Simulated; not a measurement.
A series of calculations on GaN and related structures

Part 1: Relaxation

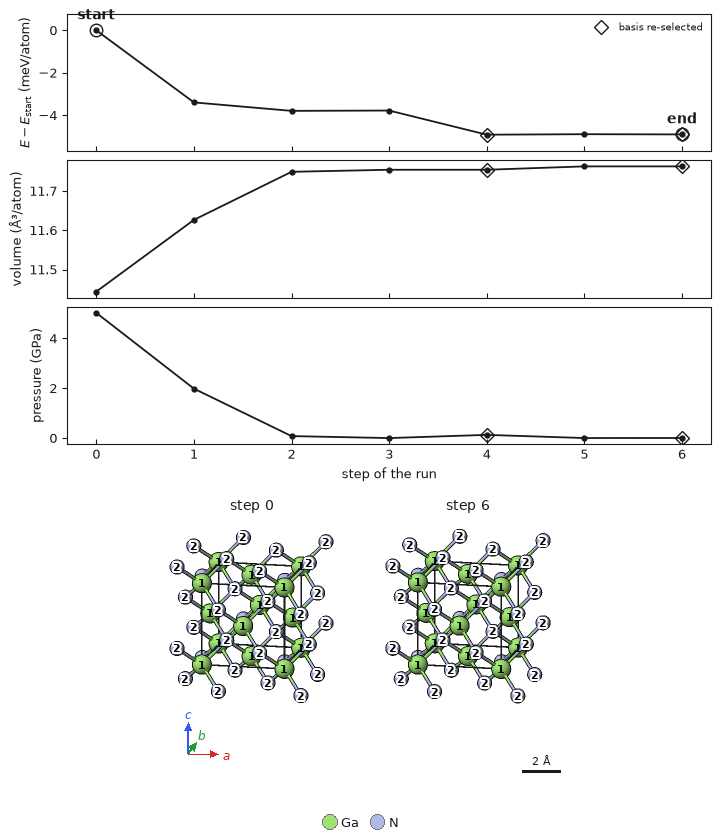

First and last geometry of a relaxation of a crystal of GaN (set up in F-43m), with the history of the run. A ball-and-stick model of the conventional cell (4 times the calculation's cell), seen slightly off an axis. Lengths and directions refer to the drawn axes.

Computed with DFT PBE, scalar-relativistic, plane waves, PAW. (plane-wave cutoff 420 eV; k-point mesh 10 × 10 × 10; occupations gaussian; smearing width 0.02 eV; no spin polarisation; cell and atoms relaxed; force threshold 0.005 eV/Å; at most 80 steps)

> What do the curves and the structures tell?

It converged. The energy falls by 4.9 meV per atom in 4 accepted moves (6 points after the start). All forces vanish by symmetry, so only the cell relaxes. The pressure goes from 5.03 to 0.00 GPa. At 2 points the geometry stayed and the basis and grid were re-selected for the new cell (energy shift of 1.1 meV per atom at most each time). No atom moves by more than 0.005 Å relative to the cell. The drawn cell changes as follows: a = b = c 4.507 → 4.548 Å (+0.9 %); the volume changes by +2.8 %. Near-neighbour distances that change, for instance: Ga1–N2 1.952 → 1.970 Å. The space group stays F-43m (No. 216).

Part 2: Relaxation

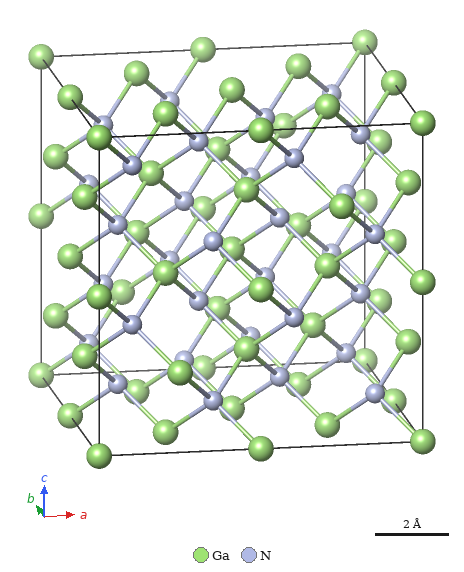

A defect cell of composition Ga₇N₈ (cell charge −3), before the relaxation. The picture is a ball-and-stick view of the conventional cell (4 times the calculation's cell), seen slightly off an axis. Lengths and directions refer to the drawn axes.

Case: Ga vacancy, atoms relaxed.

The calculation used DFT PBE, scalar-relativistic, plane waves, PAW.

Input file:
```yaml
crystal:
  lattice:
    - [0.0, 4.5484769843, -4.5484769843]
    - [4.5484769843, 4.5484769843, 0.0]
    - [4.5484769843, 0.0, -4.5484769843]
  atoms:
    - { symbol: Ga, position: [0.0, 0.5, 0.5] }
    - { symbol: Ga, position: [0.5, 0.0, 0.5] }
    - { symbol: Ga, position: [0.5, 0.5, 0.5] }
    - { symbol: Ga, position: [0.0, 0.0, 1.0] }
    - { symbol: Ga, position: [0.0, 0.5, 1.0] }
    - { symbol: Ga, position: [0.5, 0.0, 1.0] }
    - { symbol: Ga, position: [0.5, 0.5, 1.0] }
    - { symbol: "N", position: [0.125, 0.125, 0.125] }
    - { symbol: "N", position: [0.125, 0.625, 0.125] }
    - { symbol: "N", position: [0.625, 0.125, 0.125] }
    - { symbol: "N", position: [0.625, 0.625, 0.125] }
    - { symbol: "N", position: [0.125, 0.125, 0.625] }
    - { symbol: "N", position: [0.125, 0.625, 0.625] }
    - { symbol: "N", position: [0.625, 0.125, 0.625] }
    - { symbol: "N", position: [0.625, 0.625, 0.625] }
total_charge: -3
basis:
  ecutwfc: 420
kpoints:
  mp_grid: { grid: [4, 4, 4] }
hamiltonian:
  xc: pbe
scf:
  occupations: { method: gaussian, width: 0.05 }
output:
  forces: true
  stress: true
  eigenvalues: true
  write_density: true
  write_potential: true
  elf: true
  volumetric_format: npy
relax:
  adjacent_minimum: "off"
  f_tol: 0.02
  max_steps: 50
```

Run as
```bash
dft run input.yaml --threads 4 --pin off --max-ram 9216MiB --backend cpu --events-out ev --progress --plain --runs-dir out
```

What does the optimiser find from here?

Answer. The largest moves, 0.081 Å, are those of Ga1, Ga2, Ga3, Ga4, Ga5 and Ga6. Ga2 goes along +a. Largest moves by element: Ga 0.081 Å, N 0.030 Å. The cell doesn't change. Near-neighbour distances that change, for instance: Ga1–N12 1.970 → 1.914 Å, Ga1–N15 1.970 → 2.016 Å. Among the angles between lasting bonds that change: N10–Ga2–N15 109.5° → 105.5°, N12–Ga2–N14 109.5° → 111.7°. After 3 geometry steps the energy has fallen by 0.545 eV per cell of the calculation. Largest force component: 2.1 eV/Å at the start, 0.0015 eV/Å at the end. Cost: 29 s on 4 threads of Arm Neoverse N1 (shared host), peak memory 0.66 GiB.

The end point in the same view:

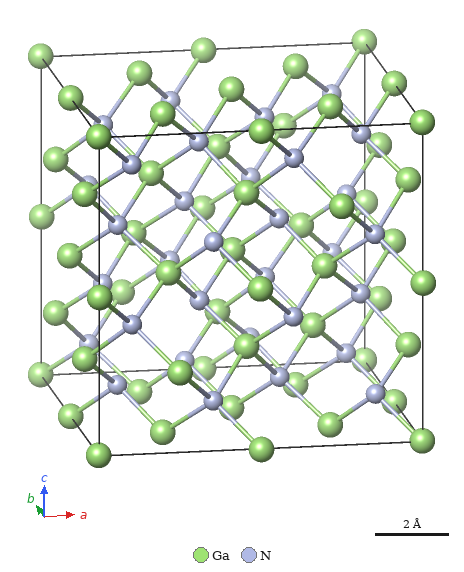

Limits of the set-up: the periodic images lie only 6.4 Å apart, so the values are limited by the cell's size; the cell is charged, on a uniform background, and energies carry no finite-size correction.

Part 3: Vacancy jump

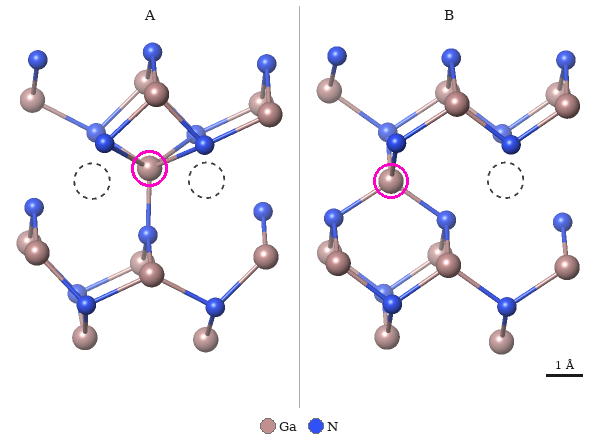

A vacancy jump of gallium in GaN (F-43m phase), in a cell of charge −3 (on a uniform background) with 15 atoms, whose images lie 6.4 Å apart. One frame is the relaxed vacancy; in the other the neighbouring Ga atom (ringed) was set half-way along its jump of 3.22 Å and all atoms were relaxed in the symmetry of that start. Dashed circles mark empty sites. The picture is a ball-and-stick view of the slice 3.8 Å thick through the jump, out to 4.8 Å from its middle, seen across the jump.

Method: DFT PBE, scalar-relativistic, plane waves, PAW. Settings: plane-wave cutoff 420 eV; k-point mesh 4 × 4 × 4; occupations gaussian; smearing width 0.05 eV; no spin polarisation; atoms relaxed in a fixed cell; force threshold 0.02 eV/Å.

What does the half-way point cost?

Frame A is the half-way start after relaxation. It lies 2.02 eV above the relaxed vacancy. The atom stays half-way, bowed 0.30 Å off the straight line. The symmetry of the start was kept and can hold it there, so for a path with one hump at the middle this is the barrier or an upper bound to it. There it has 1 N as nearest neighbours, the closest at 1.88 Å. The gap on the mesh is 0.39 eV with the relaxed vacancy and 0.12 eV half-way.

Limits of the set-up: the periodic images lie only 6.4 Å apart, so the values are limited by the cell's size; the cell is charged, on a uniform background, and energies carry no finite-size correction.
